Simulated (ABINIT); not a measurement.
Run report: CSO, optical-spectrum calculation (part 1 of 2)

The run: optical-spectrum calculation of CSO (3 atoms in the cell). Method and program: Kohn-Sham DFT of a periodic cell, PBEsol, PseudoDojo NC SR PBEsol v0.4.1 standard, no spin polarisation (ABINIT 10.8.3).

The structure derives from a Materials Project entry.

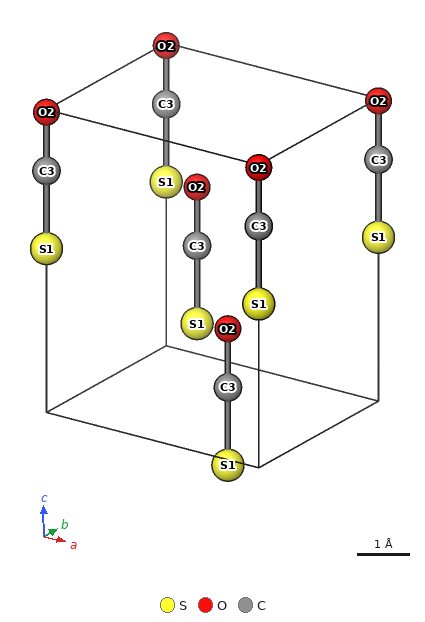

Figure 1. The structure as given in the input (ball-and-stick view of the cell 3 times as large as that of the calculation, set on its symmetry axes, seen slightly off an axis; atoms are numbered from 1 in the order of the input). Near neighbours in the crystal (not all of them lie inside the picture): S has 1 C at 1.56 Å; O has 1 C at 1.18 Å; C has 1 O at 1.18 Å and 1 S at 1.56 Å.

Key numbers

| quantity | value |
| --- | --- |
| outcome | converged |
| space group (tolerance 0.01 Å) | R3m (160) |
| electrons treated | 16 |
| free energy | −910.9229 eV |
| Fermi energy of the self-consistent step | −2.786 eV |
| pressure | −0.93 GPa |
| largest force (length of the vector) | 1.050 eV/Å |
| hardware | 1 thread of Intel Xeon (Sapphire Rapids), 32 GiB of memory available, shared host |

Input
```
# Datasets
ndtset 3

# Pseudopotentials
pp_dirpath "./"
pseudos "S.upf, O.upf, C.upf"

# Structure
acell 3*1.0 Angstrom
rprim
     3.2939890256     1.9017854506     2.0235195782
    -3.2939890256     1.9017854506     2.0235195782
     0.0000000000    -3.8035709013     2.0235195782
ntypat 3
znucl 16 8 6
natom 3
typat 1 2 3
xred
   0.5410040000   0.5410040000   0.5410040000
   0.9914930000   0.9914930000   0.9914930000
   0.7977030000   0.7977030000   0.7977030000

# Plane-wave basis
ecut 37.0

# k points
ngkpt 8 8 8
nshiftk 1
shiftk 0.0 0.0 0.0
istwfk *1

# Exchange and correlation
ixc -116133

# Bands and occupations
occopt 1

# SCF cycle
nstep 80
diemac 6.0

# Output
iomode 3
prteig 0
prtebands 0

# Dataset 1: ground state
nband1 8
tolvrs1 1.0e-12
prtden1 1
prtwf1 0
kptopt1 1

# Dataset 2: empty bands at fixed density
iscf2 -2
getden2 1
nband2 18
nbdbuf2 4
tolwfr2 1.0e-12
nstep2 120
prtden2 0
kptopt2 1

# Dataset 3: wave functions and velocity matrix elements in the full zone
optdriver3 8
wfk_task3 "wfk_optics_fullbz"
getwfk3 2
nband3 14
kptopt3 1
prtevk3 1
inclvkb3 2
```

File optic.abi
```
&FILES
 ddkfile_1 = 'runo_DS3_1_EVK.nc',
 ddkfile_2 = 'runo_DS3_2_EVK.nc',
 ddkfile_3 = 'runo_DS3_3_EVK.nc',
 wfkfile = 'runo_DS3_WFK.nc'
/
&PARAMETERS
 broadening = 0.003675,
 domega = 0.002,
 maxomega = 0.8,
 scissor = 0.000000,
 tolerance = 0.002
/
&COMPUTATIONS
 num_lin_comp = 2,
 lin_comp = 11,33,
 num_nonlin_comp = 2,
 nonlin_comp = 333,311
/
```

Command:
```bash
abinit run.abi > log 2>&1
optic optic.abi > optic.log 2>&1
```

Output
```
.Version 10.8.3 of ABINIT
 DATASET    1 : space group R3 m (#160); Bravais hR (rhombohedral)
================================================================================
 Values of the parameters that define the memory need for DATASET  1.
     intxc =       0    ionmov =       0      iscf =       7    lmnmax =       6
     lnmax =       6     mgfft =      48  mpssoang =       3    mqgrid =    3001
     natom =       3  nloc_mem =       1    nspden =       1   nspinor =       1
    nsppol =       1      nsym =       6    n1xccc =    2501    ntypat =       3
    occopt =       1   xclevel =       2
       mpw =        5544          nfft =      110592          nkpt =          65
================================================================================
================================================================================

 DATASET    2 : space group R3 m (#160); Bravais hR (rhombohedral)
================================================================================
 Values of the parameters that define the memory need for DATASET  2.
     intxc =       0    ionmov =       0      iscf =      -2    lmnmax =       6
     lnmax =       6     mgfft =      48  mpssoang =       3    mqgrid =    3001
     natom =       3  nloc_mem =       1    nspden =       1   nspinor =       1
    nsppol =       1      nsym =       6    n1xccc =    2501    ntypat =       3
    occopt =       1   xclevel =       2
       mpw =        5544          nfft =      110592          nkpt =          65
================================================================================
================================================================================

 DATASET    3 : space group R3 m (#160); Bravais hR (rhombohedral)
================================================================================
 Values of the parameters that define the memory need for DATASET  3.
     intxc =       0    ionmov =       0      iscf =       7    lmnmax =       6
     lnmax =       6     mgfft =      48  mpssoang =       3    mqgrid =    3001
     natom =       3  nloc_mem =       1    nspden =       1   nspinor =       1
    nsppol =       1      nsym =       6    n1xccc =    2501    ntypat =       3
    occopt =       1   xclevel =       2
       mpw =        5544          nfft =      110592          nkpt =          65
================================================================================
================================================================================

--------------------------------------------------------------------------------
------------- Echo of variables that govern the present computation ------------
--------------------------------------------------------------------------------
 -outvars: echo values of preprocessed input variables --------
            acell      1.8897261259E+00  1.8897261259E+00  1.8897261259E+00 Bohr
              amu      3.20660000E+01  1.59994000E+01  1.20110000E+01
           diemac      6.00000000E+00
             ecut      3.70000000E+01 Hartree
           getden1          0
           getden2          1
           getden3          0
           getwfk1          0
           getwfk2          0
           getwfk3          2
             iscf1          7
             iscf2         -2
             iscf3          7
                       outvar_i_n : Printing only first  50 k-points.
              ixc     -116133
           jdtset        1    2    3
                       outvar_i_n : Printing only first  50 k-points.
         kptrlatt        8    0    0      0    8    0      0    0    8
          kptrlen      6.51326429E+01
            natom           3
            nband1          8
            nband2         18
            nband3         14
           nbdbuf1          0
           nbdbuf2          4
           nbdbuf3          0
           ndtset           3
            ngfft          48      48      48
             nkpt          65
            nstep1         80
            nstep2        120
            nstep3         80
             nsym           6
           ntypat           3
        optdriver1          0
        optdriver2          0
        optdriver3          8
           prtden1          1
           prtden2          0
           prtden3          1
        prtebands           0
           prteig           0
           prtevk1          0
           prtevk2          0
           prtevk3          1
            prtwf1          0
            prtwf2          1
            prtwf3          1
            rprim      3.2939890256E+00  1.9017854506E+00  2.0235195782E+00
                      -3.2939890256E+00  1.9017854506E+00  2.0235195782E+00
                       0.0000000000E+00 -3.8035709013E+00  2.0235195782E+00
          spgroup         160
           tolvrs1     1.00000000E-12
           tolvrs2     0.00000000E+00
           tolvrs3     0.00000000E+00
           tolwfr1     0.00000000E+00
           tolwfr2     1.00000000E-12
           tolwfr3     0.00000000E+00
            typat      1  2  3
         wfk_task1          0
         wfk_task2          0
         wfk_task3          7
                       outvars : Printing only first  50 k-points.
           xangst     -7.1305947445E-17 -5.4100597526E-11  3.2841965577E+00
                       6.1499139718E-17 -9.9149541113E-11  6.0189164914E+00
                       1.6834535634E-16 -7.9769947503E-11  4.8425029143E+00
            xcart     -1.3474871182E-16 -1.0223531257E-10  6.2062320376E+00
                       1.1621653105E-16 -1.8736547821E-10  1.1374103744E+01
                       3.1812661805E-16 -1.5074335386E-10  9.1510042719E+00
             xred      5.4100400000E-01  5.4100400000E-01  5.4100400000E-01
                       9.9149300000E-01  9.9149300000E-01  9.9149300000E-01
                       7.9770300000E-01  7.9770300000E-01  7.9770300000E-01
            znucl       16.00000    8.00000    6.00000

================================================================================

 chkinp: Checking input parameters for consistency, jdtset=   1.

 chkinp: Checking input parameters for consistency, jdtset=   2.

 chkinp: Checking input parameters for consistency, jdtset=   3.

================================================================================
== DATASET  1 ==================================================================

--- !DatasetInfo
iteration_state: {dtset: 1, }
dimensions: {natom: 3, nkpt: 65, mband: 8, nsppol: 1, nspinor: 1, nspden: 1, mpw: 5544, }
cutoff_energies: {ecut:  37.0, pawecutdg:  -1.0, }
electrons: {nelect:   1.60000000E+01, charge:   0.00000000E+00, occopt:   1.00000000E+00, tsmear:   1.00000000E-02, }
meta: {optdriver: 0, ionmov: 0, optcell: 0, iscf: 7, paral_kgb: 0, }
...

 Real(R)+Recip(G) space primitive vectors, cartesian coordinates (Bohr,Bohr^-1):
 R(1)=  6.2247371  3.5938537  3.8238978  G(1)=  0.0803247  0.0463755  0.0871711
 R(2)= -6.2247371  3.5938537  3.8238978  G(2)= -0.0803247  0.0463755  0.0871711
 R(3)=  0.0000000 -7.1877073  3.8238978  G(3)=  0.0000000 -0.0927509  0.0871711
 Unit cell volume ucvol=  5.1326179E+02 bohr^3
 Angles (23,13,12)=  9.97359550E+01  9.97359550E+01  9.97359550E+01 degrees

 getcut: wavevector=  0.0000  0.0000  0.0000  ngfft=  48  48  48
         ecut(hartree)=     37.000   => boxcut(ratio)=   2.15313

--- Pseudopotential description ------------------------------------------------
- pspini: atom type   1  psp file is ./S.upf
  16.00000   6.00000  180301                  znucl, zion, pspdat
12 -116133 2 -1 1146                          pspcod,pspxc,lmax,lloc,mmax
     nproj     2     2     2

- pspini: atom type   2  psp file is ./O.upf
   8.00000   6.00000  180301                  znucl, zion, pspdat
12 -116133 2 -1 936                           pspcod,pspxc,lmax,lloc,mmax
     nproj     2     2     1

- pspini: atom type   3  psp file is ./C.upf
   6.00000   4.00000  180301                  znucl, zion, pspdat
12 -116133 1 -1 1248                          pspcod,pspxc,lmax,lloc,mmax
     nproj     2     2     0

   3.08745608E+02                                ecore*ucvol(ha*bohr**3)
--------------------------------------------------------------------------------

================================================================================

--- !BeginCycle
iteration_state: {dtset: 1, }
solver: {iscf: 7, nstep: 80, nline: 4, wfoptalg: 0, }
tolerances: {tolvrs: 1.00E-12, }
...

     iter   Etot(hartree)      deltaE(h)  residm     vres2
 ETOT  1  -33.341335799055    -3.334E+01 2.251E-01 1.733E+02
 ETOT  2  -33.438677520129    -9.734E-02 3.474E-04 2.691E+02
 ETOT  3  -33.473390381831    -3.471E-02 7.427E-04 1.054E+01
 ETOT  4  -33.472524277927     8.661E-04 1.252E-04 2.072E+01
 ETOT  5  -33.475537011158    -3.013E-03 9.687E-05 1.827E+00
 ETOT  6  -33.475783963472    -2.470E-04 7.745E-06 6.411E-02
 ETOT  7  -33.475796777615    -1.281E-05 3.237E-07 1.098E-02
 ETOT  8  -33.475798329414    -1.552E-06 5.124E-08 1.639E-04
 ETOT  9  -33.475798355678    -2.626E-08 3.495E-10 1.178E-05
 ETOT 10  -33.475798357298    -1.619E-09 4.610E-11 7.017E-07
 ETOT 11  -33.475798357245     5.277E-11 3.650E-12 6.559E-07
 ETOT 12  -33.475798357327    -8.158E-11 2.096E-12 7.057E-09
 ETOT 13  -33.475798357327    -2.984E-13 1.497E-14 1.923E-10
 ETOT 14  -33.475798357328    -6.750E-13 1.525E-15 3.370E-10
 ETOT 15  -33.475798357328     8.527E-14 1.381E-15 7.554E-12
 ETOT 16  -33.475798357327     7.319E-13 2.100E-17 1.473E-12
 ETOT 17  -33.475798357328    -7.319E-13 5.531E-18 6.919E-14

 At SCF step   17       vres2   =  6.92E-14 < tolvrs=  1.00E-12 =>converged.
```
